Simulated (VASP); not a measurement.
Ge: dielectric calculation (part 2 of 3)

Continued. System: Ge (P4₃2₁2, 12 atoms in the cell). Method: Kohn-Sham DFT of a periodic cell, PBEsol, VASP PAW PBE potentials, recommended, no spin polarisation (VASP 6.6.1); cutoff 600 eV, 6×6×4 k-mesh, Gaussian smearing of 0.03 eV. The structure derives from an entry of the Crystallography Open Database.

Geometry of the input (Å; fractional positions):
```
5.9244  0.0000  -0.0000
0.0000  5.9244  -0.0000
-0.0000  0.0000  6.9736
Ge 0.0887  0.0887  1.0000
Ge 0.4113  0.5887  0.7500
Ge 0.9113  0.9113  0.5000
Ge 0.5887  0.4113  0.2500
Ge 0.1717  0.3698  0.2564
Ge 0.1302  0.6717  0.0064
Ge 0.8283  0.6302  0.7564
Ge 0.8698  0.3283  0.5064
Ge 0.6717  0.1302  0.9936
Ge 0.6302  0.8283  0.2436
Ge 0.3283  0.8698  0.4936
Ge 0.3698  0.1717  0.7436
```

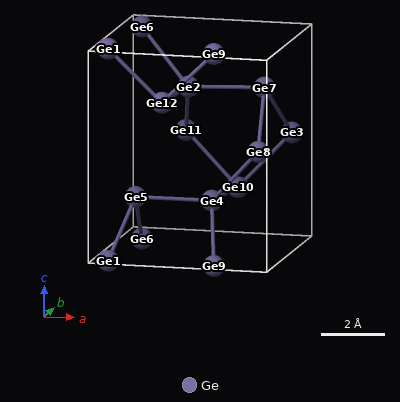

Fig. 1: The structure (ball-and-stick view of the cell of the calculation, seen slightly off an axis; atoms are numbered from 1 in the order of the input). An atom can appear more than once, as a periodic image.

### Parts of OUTCAR, continued
```
     44     -18.7877      2.00000
     45     -18.7727      2.00000
     46     -18.7653      2.00000
     47     -18.7637      2.00000
     48     -18.7581      2.00000
     49     -18.7504      2.00000
     50     -18.7459      2.00000
     51     -18.7435      2.00000
     52     -18.7319      2.00000
     53     -18.7262      2.00000
     54     -18.7233      2.00000
     55     -18.7218      2.00000
     56     -18.7125      2.00000
     57     -18.7122      2.00000
     58     -18.6842      2.00000
     59     -18.6776      2.00000
     60     -18.6658      2.00000
     61      -7.2377      2.00000
     62      -5.3297      2.00000
     63      -4.4115      2.00000
     64      -4.1342      2.00000
     65      -3.8394      2.00000
     66      -3.2571      2.00000
     67      -2.7445      2.00000
     68      -1.5896      2.00000
     69      -1.1317      2.00000
     70      -0.5473      2.00000
     71      -0.2466      2.00000
     72       0.0992      2.00000
     73       1.0752      2.00000
     74       1.3720      2.00000
     75       1.6326      2.00000
     76       2.1794      2.00000
     77       2.4382      2.00000
     78       2.6446      2.00000
     79       2.9286      2.00000
     80       3.3335      2.00000
     81       3.7971      2.00000
     82       4.1919      2.00000
     83       4.2846      2.00000
     84       4.7202      2.00000
     85       6.9111      0.00000
     86       7.0607      0.00000
     87       7.4064      0.00000
     88       7.8376      0.00000
     89       8.0207      0.00000
     90       8.3287      0.00000
     91       8.7482      0.00000
     92       9.0436      0.00000
     93       9.1834      0.00000
     94       9.4984      0.00000
     95      10.4960      0.00000
     96      10.6238      0.00000

 k-point     2 :       0.2500    0.0833    0.1250
  band No.  band energies     occupation
      1     -19.0560      2.00000
      2     -19.0419      2.00000
      3     -19.0312      2.00000
      4     -19.0269      2.00000
      5     -19.0170      2.00000
      6     -19.0155      2.00000
      7     -19.0093      2.00000
      8     -19.0082      2.00000
      9     -18.9973      2.00000
     10     -18.9926      2.00000
     11     -18.9886      2.00000
     12     -18.9866      2.00000
     13     -18.9799      2.00000
     14     -18.9587      2.00000
     15     -18.9515      2.00000
     16     -18.9484      2.00000
     17     -18.9333      2.00000
     18     -18.9283      2.00000
     19     -18.9240      2.00000
     20     -18.9207      2.00000
     21     -18.9159      2.00000
     22     -18.9096      2.00000
     23     -18.9052      2.00000
     24     -18.9006      2.00000
     25     -18.8921      2.00000
     26     -18.8840      2.00000
     27     -18.8806      2.00000
     28     -18.8770      2.00000
     29     -18.8696      2.00000
     30     -18.8630      2.00000
     31     -18.8574      2.00000
     32     -18.8502      2.00000
     33     -18.8468      2.00000
     34     -18.8418      2.00000
     35     -18.8354      2.00000
     36     -18.8323      2.00000
     37     -18.8292      2.00000
     38     -18.8266      2.00000
     39     -18.8200      2.00000
     40     -18.8135      2.00000
     41     -18.8055      2.00000
     42     -18.7945      2.00000
     43     -18.7901      2.00000
     44     -18.7852      2.00000
     45     -18.7741      2.00000
     46     -18.7722      2.00000
     47     -18.7645      2.00000
     48     -18.7556      2.00000
     49     -18.7439      2.00000
     50     -18.7432      2.00000
     51     -18.7415      2.00000
     52     -18.7386      2.00000
     53     -18.7294      2.00000
     54     -18.7235      2.00000
     55     -18.7223      2.00000
     56     -18.7178      2.00000
     57     -18.7115      2.00000
     58     -18.6931      2.00000
     59     -18.6782      2.00000
     60     -18.6682      2.00000
     61      -7.0202      2.00000
     62      -5.3317      2.00000
     63      -4.8723      2.00000
     64      -4.1759      2.00000
     65      -3.8568      2.00000
     66      -3.1954      2.00000
     67      -2.5401      2.00000
     68      -1.9605      2.00000
     69      -1.5702      2.00000
     70      -0.7986      2.00000
     71      -0.1101      2.00000
     72       0.4335      2.00000
     73       1.0652      2.00000
     74       1.5589      2.00000
     75       1.9729      2.00000
     76       2.4384      2.00000
     77       2.6017      2.00000
     78       3.0221      2.00000
     79       3.3686      2.00000
     80       3.6214      2.00000
     81       3.8150      2.00000
     82       4.1300      2.00000
     83       4.3989      2.00000
     84       4.7681      2.00000
     85       6.5764      0.00000
     86       7.0996      0.00000
     87       7.5684      0.00000
     88       7.7620      0.00000
     89       8.0362      0.00000
     90       8.4682      0.00000
     91       8.8368      0.00000
     92       9.1524      0.00000
     93       9.2553      0.00000
     94       9.5663      0.00000
     95       9.6693      0.00000
     96       9.8806      0.00000

 k-point     3 :       0.4167    0.0833    0.1250
  band No.  band energies     occupation
      1     -19.0469      2.00000
      2     -19.0415      2.00000
      3     -19.0376      2.00000
      4     -19.0367      2.00000
      5     -19.0178      2.00000
      6     -19.0171      2.00000
      7     -19.0089      2.00000
      8     -19.0084      2.00000
      9     -18.9904      2.00000
     10     -18.9880      2.00000
     11     -18.9802      2.00000
     12     -18.9778      2.00000
     13     -18.9739      2.00000
     14     -18.9618      2.00000
     15     -18.9541      2.00000
     16     -18.9516      2.00000
     17     -18.9373      2.00000
     18     -18.9349      2.00000
     19     -18.9267      2.00000
     20     -18.9236      2.00000
     21     -18.9182      2.00000
     22     -18.9029      2.00000
     23     -18.8972      2.00000
     24     -18.8949      2.00000
     25     -18.8879      2.00000
     26     -18.8810      2.00000
     27     -18.8788      2.00000
     28     -18.8752      2.00000
     29     -18.8683      2.00000
     30     -18.8637      2.00000
     31     -18.8598      2.00000
     32     -18.8549      2.00000
     33     -18.8491      2.00000
     34     -18.8444      2.00000
     35     -18.8412      2.00000
     36     -18.8394      2.00000
     37     -18.8287      2.00000
     38     -18.8270      2.00000
     39     -18.8073      2.00000
     40     -18.8038      2.00000
     41     -18.7984      2.00000
     42     -18.7965      2.00000
     43     -18.7906      2.00000
     44     -18.7848      2.00000
     45     -18.7798      2.00000
     46     -18.7758      2.00000
     47     -18.7711      2.00000
     48     -18.7609      2.00000
     49     -18.7438      2.00000
     50     -18.7423      2.00000
     51     -18.7381      2.00000
     52     -18.7334      2.00000
     53     -18.7312      2.00000
     54     -18.7246      2.00000
     55     -18.7232      2.00000
     56     -18.7202      2.00000
     57     -18.7112      2.00000
     58     -18.7059      2.00000
     59     -18.6766      2.00000
     60     -18.6728      2.00000
     61      -6.5906      2.00000
     62      -5.9698      2.00000
     63      -4.6884      2.00000
     64      -4.3071      2.00000
     65      -3.6049      2.00000
     66      -3.2365      2.00000
     67      -2.7900      2.00000
     68      -2.5177      2.00000
     69      -1.3553      2.00000
     70      -1.1613      2.00000
     71       0.1621      2.00000
     72       0.4175      2.00000
     73       1.3131      2.00000
     74       1.7833      2.00000
     75       2.0259      2.00000
     76       2.5067      2.00000
     77       2.8494      2.00000
     78       3.3551      2.00000
     79       3.5984      2.00000
     80       3.8906      2.00000
     81       4.0382      2.00000
     82       4.4881      2.00000
     83       4.8420      2.00000
     84       5.0686      2.00000
     85       6.1218      0.00000
     86       6.9028      0.00000
     87       7.1321      0.00000
     88       7.5540      0.00000
     89       7.7718      0.00000
     90       8.2547      0.00000
     91       8.6875      0.00000
     92       8.7691      0.00000
     93       9.2427      0.00000
     94       9.4160      0.00000
     95       9.6170      0.00000
     96       9.7708      0.00000

 k-point     4 :       0.2500    0.2500    0.1250
  band No.  band energies     occupation
      1     -19.0509      2.00000
      2     -19.0423      2.00000
      3     -19.0355      2.00000
      4     -19.0300      2.00000
      5     -19.0156      2.00000
      6     -19.0127      2.00000
      7     -19.0113      2.00000
      8     -19.0067      2.00000
      9     -18.9931      2.00000
     10     -18.9913      2.00000
     11     -18.9897      2.00000
     12     -18.9839      2.00000
     13     -18.9790      2.00000
     14     -18.9606      2.00000
     15     -18.9543      2.00000
     16     -18.9451      2.00000
     17     -18.9314      2.00000
     18     -18.9234      2.00000
     19     -18.9208      2.00000
     20     -18.9186      2.00000
     21     -18.9101      2.00000
     22     -18.9067      2.00000
     23     -18.9037      2.00000
     24     -18.9025      2.00000
     25     -18.8914      2.00000
     26     -18.8866      2.00000
     27     -18.8811      2.00000
     28     -18.8799      2.00000
     29     -18.8722      2.00000
     30     -18.8653      2.00000
     31     -18.8573      2.00000
     32     -18.8558      2.00000
     33     -18.8445      2.00000
     34     -18.8429      2.00000
     35     -18.8351      2.00000
     36     -18.8316      2.00000
     37     -18.8298      2.00000
     38     -18.8267      2.00000
     39     -18.8177      2.00000
     40     -18.8075      2.00000
     41     -18.8035      2.00000
     42     -18.7974      2.00000
     43     -18.7915      2.00000
     44     -18.7837      2.00000
     45     -18.7790      2.00000
     46     -18.7680      2.00000
     47     -18.7617      2.00000
     48     -18.7561      2.00000
     49     -18.7477      2.00000
     50     -18.7455      2.00000
     51     -18.7428      2.00000
     52     -18.7363      2.00000
     53     -18.7300      2.00000
     54     -18.7243      2.00000
     55     -18.7235      2.00000
     56     -18.7201      2.00000
     57     -18.7139      2.00000
     58     -18.6951      2.00000
     59     -18.6835      2.00000
     60     -18.6721      2.00000
     61      -6.8035      2.00000
     62      -5.2028      2.00000
     63      -4.9200      2.00000
     64      -4.5735      2.00000
     65      -3.9697      2.00000
     66      -3.1521      2.00000
     67      -2.9695      2.00000
     68      -2.2251      2.00000
     69      -1.4705      2.00000
     70      -0.9181      2.00000
     71       0.1740      2.00000
     72       0.5751      2.00000
     73       1.0521      2.00000
     74       1.7174      2.00000
     75       2.2919      2.00000
     76       2.6498      2.00000
     77       3.0970      2.00000
     78       3.2024      2.00000
     79       3.4719      2.00000
     80       3.6808      2.00000
     81       4.1817      2.00000
     82       4.5595      2.00000
     83       4.7402      2.00000
     84       4.9601      2.00000
     85       6.3608      0.00000
     86       6.7864      0.00000
     87       7.0422      0.00000
     88       7.4626      0.00000
     89       7.8749      0.00000
     90       8.0859      0.00000
     91       8.8056      0.00000
     92       8.9431      0.00000
     93       9.0976      0.00000
     94       9.3426      0.00000
     95       9.7438      0.00000
     96       9.9336      0.00000

 k-point     5 :       0.4167    0.2500    0.1250
  band No.  band energies     occupation
      1     -19.0441      2.00000
      2     -19.0428      2.00000
      3     -19.0412      2.00000
      4     -19.0359      2.00000
      5     -19.0149      2.00000
      6     -19.0137      2.00000
      7     -19.0105      2.00000
      8     -19.0078      2.00000
      9     -18.9872      2.00000
     10     -18.9862      2.00000
     11     -18.9816      2.00000
     12     -18.9767      2.00000
     13     -18.9742      2.00000
     14     -18.9641      2.00000
     15     -18.9551      2.00000
     16     -18.9459      2.00000
     17     -18.9330      2.00000
     18     -18.9302      2.00000
     19     -18.9244      2.00000
     20     -18.9200      2.00000
     21     -18.9092      2.00000
     22     -18.9033      2.00000
     23     -18.9009      2.00000
     24     -18.8956      2.00000
     25     -18.8895      2.00000
     26     -18.8872      2.00000
     27     -18.8810      2.00000
     28     -18.8785      2.00000
     29     -18.8748      2.00000
     30     -18.8708      2.00000
     31     -18.8620      2.00000
     32     -18.8564      2.00000
     33     -18.8446      2.00000
     34     -18.8412      2.00000
     35     -18.8379      2.00000
     36     -18.8341      2.00000
     37     -18.8262      2.00000
     38     -18.8217      2.00000
     39     -18.8090      2.00000
     40     -18.8029      2.00000
     41     -18.8017      2.00000
     42     -18.7982      2.00000
     43     -18.7897      2.00000
     44     -18.7825      2.00000
     45     -18.7772      2.00000
     46     -18.7723      2.00000
     47     -18.7682      2.00000
     48     -18.7618      2.00000
     49     -18.7503      2.00000
     50     -18.7479      2.00000
     51     -18.7412      2.00000
     52     -18.7365      2.00000
     53     -18.7290      2.00000
     54     -18.7270      2.00000
     55     -18.7226      2.00000
     56     -18.7201      2.00000
     57     -18.7117      2.00000
     58     -18.7041      2.00000
     59     -18.6835      2.00000
     60     -18.6785      2.00000
     61      -6.3759      2.00000
     62      -5.7598      2.00000
     63      -4.7131      2.00000
     64      -4.4491      2.00000
     65      -3.9871      2.00000
     66      -3.7304      2.00000
     67      -2.9620      2.00000
     68      -2.6447      2.00000
     69      -1.2343      2.00000
     70      -1.1263      2.00000
     71       0.2843      2.00000
     72       0.4688      2.00000
     73       1.4377      2.00000
     74       1.8923      2.00000
     75       2.4839      2.00000
     76       2.9032      2.00000
     77       3.3344      2.00000
     78       3.7463      2.00000
     79       3.9267      2.00000
     80       4.2947      2.00000
     81       4.4787      2.00000
     82       4.6453      2.00000
     83       4.8563      2.00000
     84       5.1383      2.00000
     85       6.0491      0.00000
     86       6.3057      0.00000
     87       6.7594      0.00000
     88       7.3376      0.00000
     89       7.5052      0.00000
     90       7.9739      0.00000
     91       8.2574      0.00000
     92       8.4550      0.00000
     93       8.5293      0.00000
     94       8.9201      0.00000
     95       9.1832      0.00000
     96       9.5779      0.00000

 [... the levels of 6 k-points are left out ...]
```

Run time: the VASP run behind this (12 atoms in its input) needed 27 min on 4 MPI ranks of Intel Xeon 6975P-C (Granite Rapids). Launch command: `mpirun -np 4 vasp_std > vasp.out`. The host was shared with other jobs.
